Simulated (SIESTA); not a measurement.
# Energy of Mo₃Si along an even scaling of the cell

System: Mo₃Si (Pm-3n, 8 atoms in the cell).
Method: Kohn-Sham DFT of a periodic cell, LDA, PseudoDojo 0.4 standard, converted to PSML, no spin polarisation (SIESTA 5.4.2).

The 6 runs differ only in the geometry, by an even scaling of the cell at fixed fractional positions. The structure derives from an entry of the Crystallography Open Database.

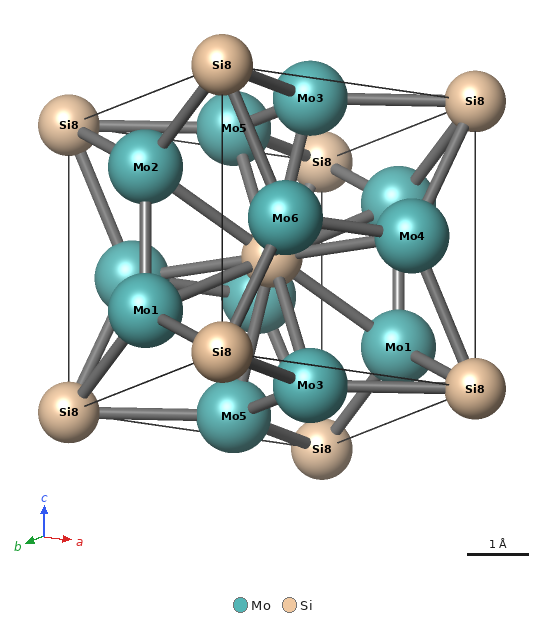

Figure 1. The structure of run 4 (ball-and-stick view of the cell of the calculation, seen at an oblique angle; atoms are numbered from 1 in the order of the input). An atom can appear more than once, as a periodic image.

## Input of run 4
```
SystemName                      SiMo3
SystemLabel                     SiMo3
NumberOfSpecies                 2
NumberOfAtoms                   8
%block ChemicalSpeciesLabel
  1  42 Mo
  2  14 Si
%endblock ChemicalSpeciesLabel

LatticeConstant                 1.0 Ang
%block LatticeVectors
     4.8890000000     0.0000000000     0.0000000000
     0.0000000000     4.8890000000     0.0000000000
     0.0000000000     0.0000000000     4.8890000000
%endblock LatticeVectors
AtomicCoordinatesFormat         Fractional
%block AtomicCoordinatesAndAtomicSpecies
     0.0000000000     0.5000000000     0.2500000000  1  Mo
     0.0000000000     0.5000000000     0.7500000000  1  Mo
     0.5000000000     0.2500000000     0.0000000000  1  Mo
     0.7500000000     0.0000000000     0.5000000000  1  Mo
     0.5000000000     0.7500000000     0.0000000000  1  Mo
     0.2500000000     0.0000000000     0.5000000000  1  Mo
     0.5000000000     0.5000000000     0.5000000000  2  Si
     0.0000000000     0.0000000000     0.0000000000  2  Si
%endblock AtomicCoordinatesAndAtomicSpecies

%block kgrid.MonkhorstPack
    4   0   0  0.0
    0   4   0  0.0
    0   0   4  0.0
%endblock kgrid.MonkhorstPack
XC.Functional                   LDA
XC.Authors                      PW92
PAO.BasisSize                   DZP
PAO.EnergyShift                 0.003 Ry
Mesh.Cutoff                     800 Ry
OccupationFunction              FD
ElectronicTemperature           0.05 eV
MaxSCFIterations                120
SCF.MustConverge                false
SCF.Mixer.Method                Pulay
SCF.Mixer.Weight                0.25
SCF.Mixer.History               8
SCF.DM.Tolerance                5.0e-05
SCF.H.Tolerance                 1.0e-03 eV
WriteForces                     true
Charge.Mulliken                 end
%block PAO.Basis
  Mo 5
  n=4 0 2
    3.234 0.000
  n=5 0 2
    8.826 0.000
  n=4 1 2
    3.729 0.000
  n=5 1 1
    8.826
  n=4 2 2
    6.749 0.000
%endblock PAO.Basis
```

Command:
```bash
siesta < SiMo3.fdf > SiMo3.out 2>&1
```

Run 2 differs from it as follows:
```diff
-     4.8890000000     0.0000000000     0.0000000000
-     0.0000000000     4.8890000000     0.0000000000
-     0.0000000000     0.0000000000     4.8890000000
+     4.8229243326     0.0000000000     0.0000000000
+     0.0000000000     4.8229243326     0.0000000000
+     0.0000000000     0.0000000000     4.8229243326
```

## Results, with one run withheld

| run | volume per atom (Å³) | free energy per atom, from the lowest run given (meV) | pressure (GPa) |
| --- | --- | --- | --- |
| 1 | 13.731 | 27.28 | 14.00 |
| 2 | 14.023 | ? | ? |
| 3 | 14.315 | 0.00 | 1.39 |
| 4 | 14.607 | 2.39 | −3.92 |
| 5 | 14.899 | 13.98 | −8.73 |
| 6 | 15.192 | 33.91 | −13.07 |

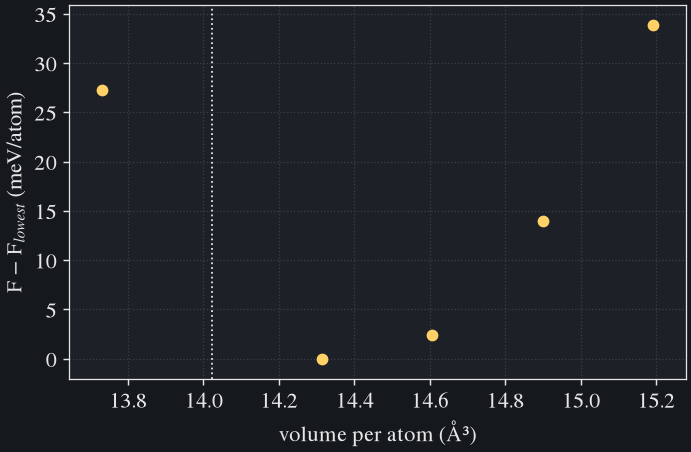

Figure 2. Free energy per atom of the runs given; the dotted line marks run 2.

Fit the runs given and predict run 2.

A cubic polynomial in V^(−2/3) (the Birch–Murnaghan form), fitted to the 5 runs given, misses them by under 0.01 meV per atom. With x = V^(−2/3) − 0.16791 Å⁻², it reads F = 0.88743 − 2146.5 x + 9.5083e+05 x² + 1.2247e+06 x³ (meV per atom). At run 2 it gives 7.90 meV per atom, and the run itself gives 7.91. The slope of the fit gives a pressure −dF/dV of 7.37 GPa there, and the run prints 7.38 GPa. The fit has its minimum at 14.389 Å³ per atom, where V d²F/dV² gives 270 GPa: the bulk modulus at this level, since symmetry fixes the shape and the positions.

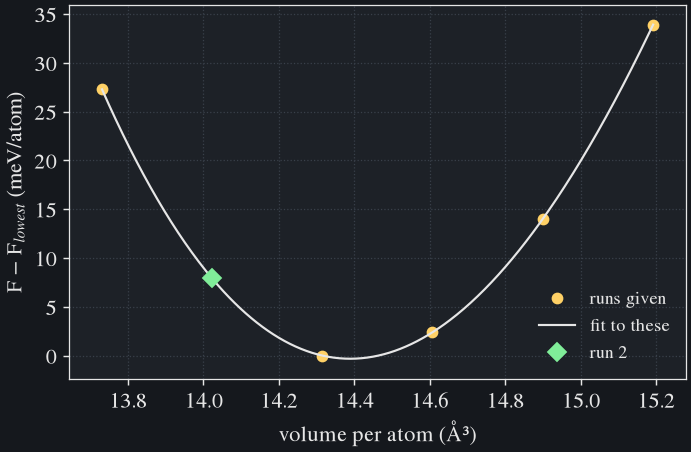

Figure 3. The fit and the withheld run.

## Some lines of the output (run 2)
```
[...]
outcell: Cell volume (Ang**3)        :    112.1841
stepf: Fermi-Dirac step function
siesta: Etot    =    -11713.106929
siesta: FreeEng =    -11713.123480
        iscf     Eharris(eV)        E_KS(eV)     FreeEng(eV)     dDmax    Ef(eV) dHmax(eV)
siesta: E_KS(eV) =           -11721.4160
siesta: E_KS - E_eggbox =    -11721.4160
siesta: Etot    =    -11721.416032
siesta: FreeEng =    -11721.460809
siesta:         Fermi =      -5.694277
siesta: Cell volume =        112.184109 Ang**3
    Orbital volume contribution        =          12.062811 eV
```

Notes: Points of doubt noted for this run: mulliken charges of long orbitals. With a small basis of atomic orbitals these values can differ much from converged plane-wave results.

Cost: 6 timed runs behind this (LDA single point; inputs of 8 atoms) needed 5 to 6.2 min of wall time each (median 5.4 min), on one thread of Arm Neoverse V2. The hosts were shared with other jobs.
